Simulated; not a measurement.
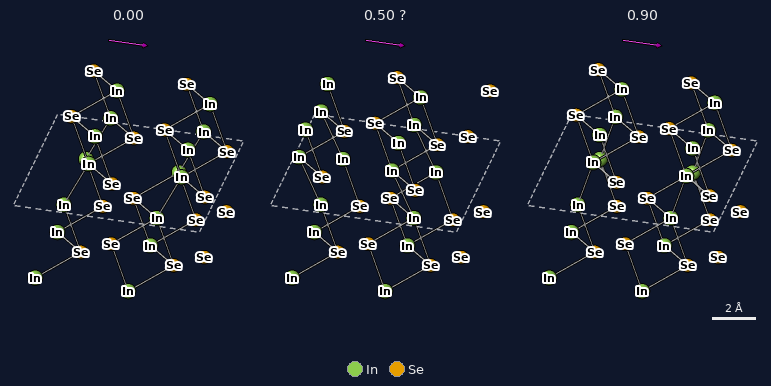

A scan of solid InSe (C2/m): the crystal above a cut along the (1 0 0) plane of the conventional cell (between a plane of In below and one of In above, 2.51 Å apart) is slid rigidly by fractions of an in-plane lattice vector 4.56 Å long (a generalised stacking fault). One cut stands in each cell, which starts 11.0 Å high; nothing is relaxed, and the dashed outline marks the cut, the arrow on top the direction of slip. The picture is a ball-and-stick view of the layers on both sides of the cut, seen obliquely from above.

Theory: DFT PBEsol, scalar-relativistic, plane waves, PAW. (plane-wave cutoff 420 eV; k-point mesh 6 × 7 × 3; occupations gaussian; smearing width 0.05 eV; no spin polarisation). Energies (free energies at the smearing named) are counted from the relaxed crystal.

```json
{"slip (fraction of the lattice vector)": "0.00", "γ (mJ/m²)": "0"}
{"slip (fraction of the lattice vector)": "0.10", "γ (mJ/m²)": "125"}
{"slip (fraction of the lattice vector)": "0.20", "γ (mJ/m²)": "453"}
{"slip (fraction of the lattice vector)": "0.30", "γ (mJ/m²)": "864"}
{"slip (fraction of the lattice vector)": "0.40", "γ (mJ/m²)": "1110"}
{"slip (fraction of the lattice vector)": "0.50", "γ (mJ/m²)": "?"}
{"slip (fraction of the lattice vector)": "0.60", "γ (mJ/m²)": "941"}
{"slip (fraction of the lattice vector)": "0.70", "γ (mJ/m²)": "710"}
{"slip (fraction of the lattice vector)": "0.80", "γ (mJ/m²)": "409"}
{"slip (fraction of the lattice vector)": "0.90", "γ (mJ/m²)": "122"}
```

**Estimate the missing energy from the other rows, and compare with the calculation.**

A straight line between the two neighbours gives 1026 mJ/m². A cubic through the four nearest rows (0.30, 0.40, 0.60, 0.70) gives, with Lagrange weights, (−0.1667)(864) + (0.6667)(1110) + (0.6667)(941) + (−0.1667)(710) = 1105 mJ/m². The calculation gives 1107 mJ/m², so the cubic is 2 mJ/m² too low and the straight line 81 mJ/m² too low, as the curve bends downwards here.

The whole profile:

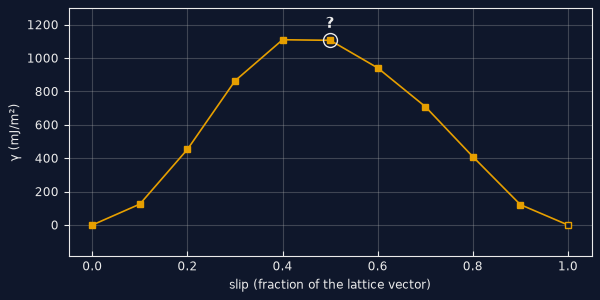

Limits of the set-up: layers or molecules are held without a dispersion correction, so any spacing between them is unreliable.

Timing: 10 of the runs behind this (PBEsol single point; inputs of 8 atoms) took 19 to 25 s of wall time each (median 22 s), on 2 threads of Arm Neoverse V1. Launch command: `dft run input.yaml --threads 2 --pin off --max-ram 5120MiB --backend cpu --events-out ev --progress --plain --runs-dir out`. The hosts were shared, so the times are rough. The program was a development build.
